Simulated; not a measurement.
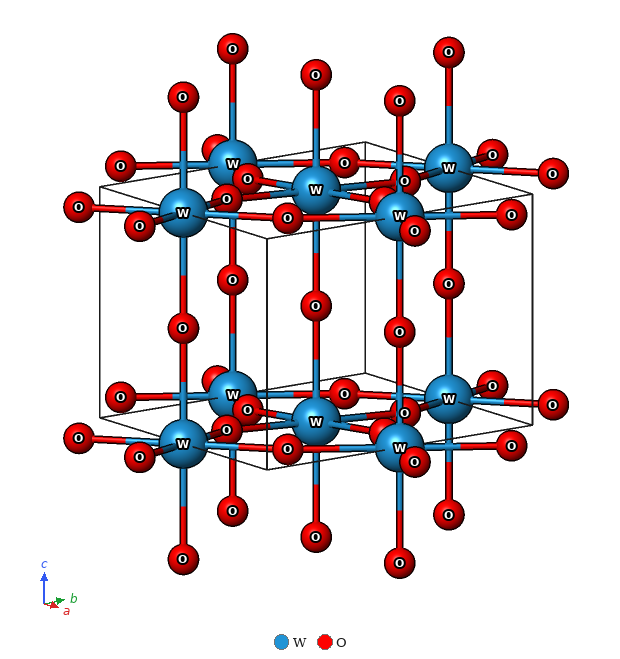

View slightly off an axis, drawn as a ball-and-stick model. The edges of the conventional unit cell are marked. A few atoms beyond the faces are included.

Notes on the structure:

- Chemical formula WO3.
- The lattice is primitive hexagonal and the space group P6/mmm (No. 191).
- One cell contains 3 W, 9 O, 12 atoms in all.
- W bonds to six O in an octahedral arrangement. O bonds to two W.
- The bonds build a three-dimensional framework.

It goes back to a structure as deposited in the Crystallography Open Database. Earlier steps of the study may have refined or changed the cell and positions. It went into a calculation with the program.

Cost: a run of the calculation behind this (12 atoms in its input) took 14 s of wall time on one thread of Arm Neoverse V2. The host was shared, and the program was a development build.
